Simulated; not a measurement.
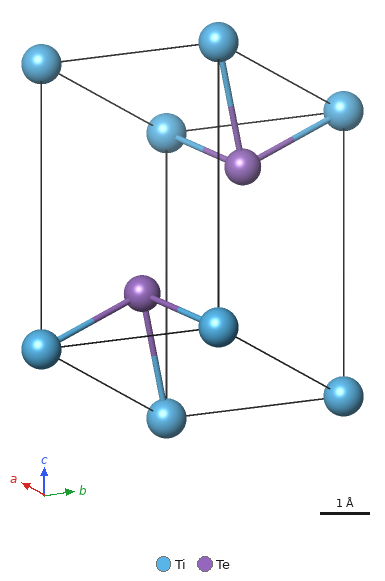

Normal modes of a crystal of TiTe$_{2}$, at the zone centre. A ball-and-stick model of the cell of the calculation, seen from a free direction.

The calculation used an electronic-structure code, DFT PBE, scalar-relativistic, plane waves, PAW. Settings: plane-wave cutoff 420 eV; k-point mesh 12 × 12 × 8; occupations fermi dirac; smearing width 0.15 eV; no spin polarisation.

The frequencies depend somewhat on the k-mesh and the smearing.

> Which optical modes does it have, at what frequencies, and is it stable there?

The calculation's cell holds 3 atoms, so there are 6 optical modes, in 4 levels. The optical modes span E_g + A₁g + E_u + A₂u. No level is unstable.

| level | symmetry | frequency (cm⁻¹) | activity |
| --- | --- | --- | --- |
| 1 | E_g | 94 | Raman-active |
| 2 | A₁g | 134 | Raman-active |
| 3 | E_u | 162 | infrared-active |
| 4 | A₂u | 255 | infrared-active |

In this calculation the crystal has no gap, so free carriers would screen its infrared response.

The displacement patterns (one member of each degenerate set):

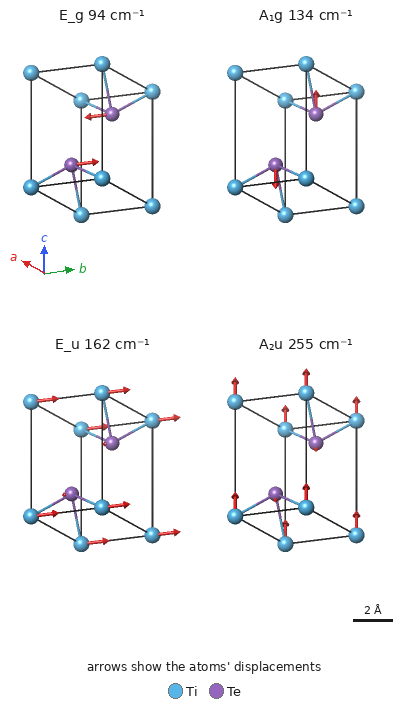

Limits of the set-up: without a dispersion correction the spacing of layers or molecules that only dispersion holds together is unreliable.

Run time: the PBE phonon run behind this took 9.3 min (wall time) on one thread of Intel Xeon Platinum 8259CL (Skylake/Cascade Lake), with a peak memory of 2.3 GiB. Command: `dft run input.yaml --threads 1 --pin off --max-ram 3072MiB --backend cpu --events-out ev --progress --plain --runs-dir out`. The host was shared, and the program was a development build.
